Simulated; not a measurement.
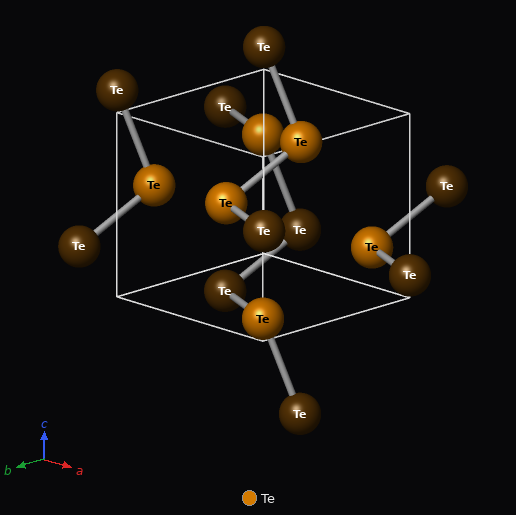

The figure gives a ball-and-stick picture of the atoms, viewed from a general direction. The parallelepiped is the conventional unit cell. Outside the box, the atoms bonded to those within are drawn, in fainter colours.

The element is tellurium. The symmetry is that of P3_221 (No. 154), on a primitive hexagonal lattice. The cell holds three atoms. The neighbours of Te are two Te in a bent arrangement. The bonds build Te chains along [001].

Origin of the cell: a structure listed in the Materials Project. Earlier steps of the study may have refined or changed the cell and positions. It was run through an electronic-structure code as a DFT input.

Run time: the PBE single point behind this (3 atoms in its input) took 3 s on 2 threads (processor not recorded). The program was a development build.
